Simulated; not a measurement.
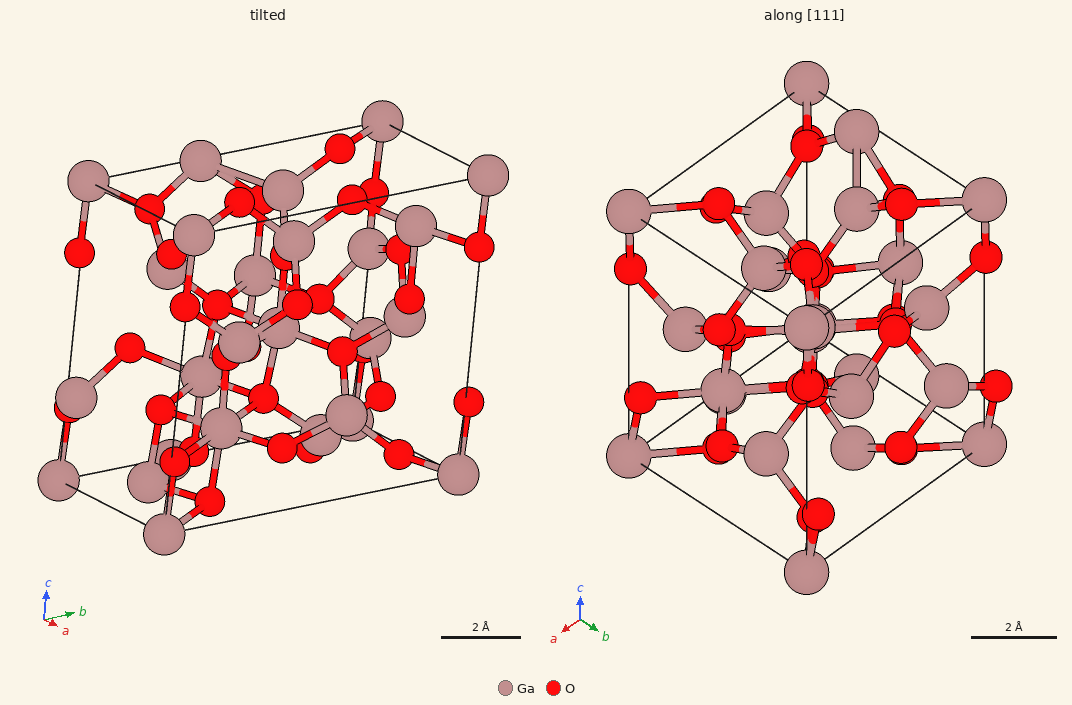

Crystal structure, ball-and-stick style, seen slightly off an axis and along [111]. Lines trace the edges of the simulation cell.

Describe this structure.

- Chemical formula Ga17O24.
- Symmetry: P1 (translations only).
- With Z = 1, the cell contains 17 Ga, 24 O.

Origin of the cell: a structure listed in the Materials Project, repeated into a supercell with a point defect put in. The atoms were relaxed in a fixed cell with DFT PBEsol, scalar-relativistic, plane waves, PAW.

The PBEsol relaxation behind this (41 atoms in its input) took 73 s of wall time on 4 threads of Arm Neoverse V2, with a peak memory of 2 GiB. The host was shared, so the time is rough. The program was a development build.
